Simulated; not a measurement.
The input:

```
crystal:
  lattice:
    - [3.8248883485, 0.0, 0.0]
    - [-1.9124441742, 3.3124504764, 0.0]
    - [0.0, 0.0, 26.771131736]
  atoms:
    - { symbol: Si, position: [0.6666666667, 0.3333333333, 0.3175061885] }
    - { symbol: Si, position: [0.3333333333, 0.6666666667, 0.3472707444] }
    - { symbol: Si, position: [0.3333333333, 0.6666666667, 0.4356241103] }
    - { symbol: Si, position: [0.6666666667, 0.3333333333, 0.4640922762] }
    - { symbol: Si, position: [0.6666666667, 0.3333333333, 0.5534909718] }
    - { symbol: Si, position: [0.3333333333, 0.6666666667, 0.5785402318] }
    - { symbol: O, position: [0.0, 0.0, 0.6143997543], spin: 2.0 }
    - { symbol: O, position: [0.3025514099, 0.0693793363, 0.6386796393] }
basis:
  ecutwfc: 420
kpoints:
  mp_grid: { grid: [9, 9, 1] }
hamiltonian:
  xc: pbesol
scf:
  occupations: { method: gaussian, width: 0.05 }
output:
  forces: true
  eigenvalues: true
  populations: true
  write_density: true
  write_potential: true
  elf: true
  volumetric_format: npy
magnetization:
  spin_polarized: true
relax:
  adjacent_minimum: "off"
  f_tol: 0.03
  max_steps: 70
  constraints: [{ sites: [0, 1, 2] }]
efield:
  axis: 3
  dipole_correction: true
  ramp_width: 0.04
```

Run as:
```bash
dft run input.yaml --threads 2 --pin off --max-ram 5120MiB --backend cpu --events-out ev --progress --plain --runs-dir out
```

What does the potential across the slab give for the work function?

The work function is 6.16 eV at the right face and 4.84 eV at the left. The vacuum level is 1.32 eV higher at the right than at the left, so the slab carries a dipole along its normal; the ramp in the vacuum, at or near the edge of the plot, is the dipole correction that keeps each side flat. The outermost atoms are 8.5 Å apart, which leaves 18.2 Å of vacuum in a cell 26.8 Å high.

Some starting moments didn't survive the run.

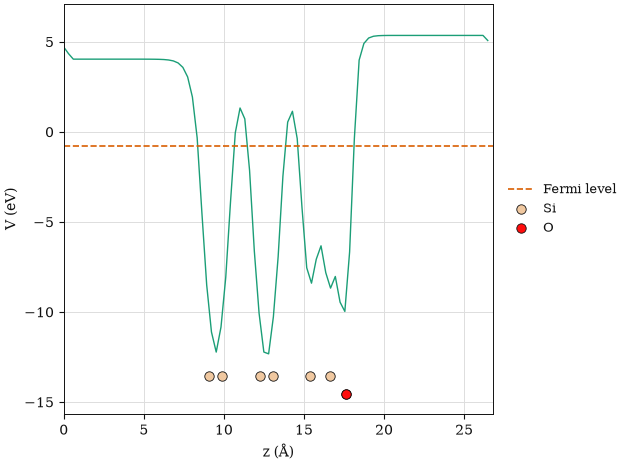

Plane-averaged electrostatic potential energy of an electron across the slab; circles at the bottom mark the heights of the atoms (positions after relaxation).

The PBEsol relaxation behind this (8 atoms in its input) took 24 min (wall time) on 2 threads of Intel Xeon at 2.5 GHz (Skylake/Cascade Lake), with a peak memory of 1 GiB. The host was shared, and the program was a development build.
